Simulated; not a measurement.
Ca (slab)

Input file:

```
crystal:
  lattice:
    - [3.8417168293, 0.0, 0.0]
    - [0.0, 6.6540487366, 0.0]
    - [0.0, 0.0, 32.6862489886]
  atoms:
    - { symbol: Ca, position: [-0.000934084, 0.0909470592, 0.51796384] }
    - { symbol: Ca, position: [0.4989869, 0.593530871, 0.5264977719] }
    - { symbol: Ca, position: [0.4992306809, 0.244374119, 0.6229656726] }
    - { symbol: Ca, position: [0.9997390768, 0.7524846968, 0.6264957268] }
    - { symbol: Ca, position: [0.9996426695, 0.4129430493, 0.7194853374] }
    - { symbol: Ca, position: [0.4995133233, 0.9170051726, 0.7217670065] }
basis:
  ecutwfc: 420
kpoints:
  mp_grid: { grid: [9, 5, 1] }
hamiltonian:
  xc: pbesol
scf:
  occupations: { method: gaussian, width: 0.1 }
output:
  forces: true
  stress: true
  eigenvalues: true
  write_density: true
  write_potential: true
  elf: true
  volumetric_format: npy
efield:
  axis: 3
  dipole_correction: true
  ramp_width: 0.04
```

Launched as:

```sh
dft run input.yaml --threads 4 --pin off --max-ram 10240MiB --backend cpu --events-out ev --progress --plain --runs-dir out
```

Computed with an electronic-structure code, DFT PBEsol, scalar-relativistic, plane waves, PAW.

Q: What will maps of the valence pseudo-density and electron localisation function show?

A: Ca–Ca (3.87 Å): ρ is about 0.06 e/Å³ halfway; the ELF is about 0.50 at the midpoint: no localised pair shows between them.
Ca–Ca (3.87 Å): ρ at the midpoint is about 0.06 e/Å³; the ELF is about 0.50 at the midpoint: no shared electron pair shows on this line.

Q: Does the calculation give a band gap?

A: It has no gap at the Fermi level in this calculation.

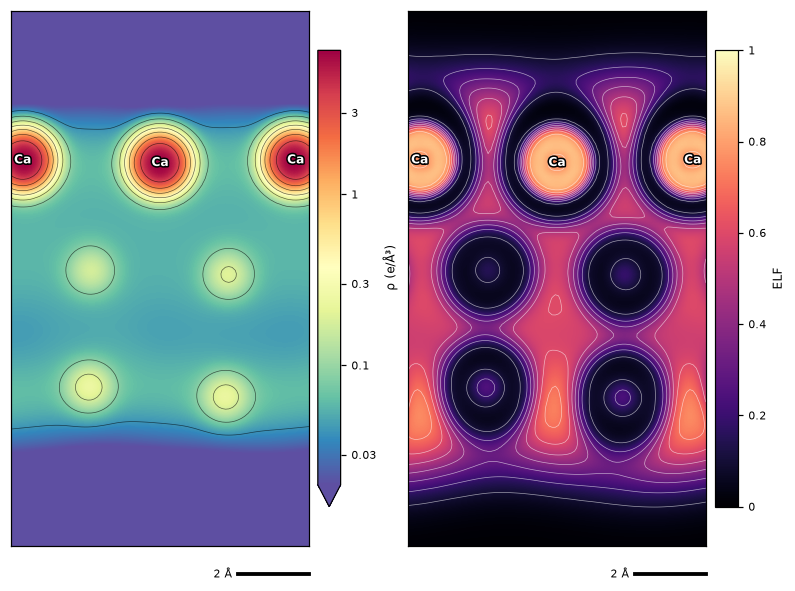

Computed valence pseudo-density and electron localisation function on the (110) plane of the calculation cell, a cut from vacuum to vacuum, in this order. 

In a PAW calculation such maps are meaningful between the atoms, not at the nuclei.

The PBEsol single point behind this (6 atoms in its input) took 14 s of wall time on 4 threads of Intel Xeon Platinum 8488C (Sapphire Rapids), with a peak memory of 1.4 GiB. The host was shared, so the time is rough. The program was a development build.
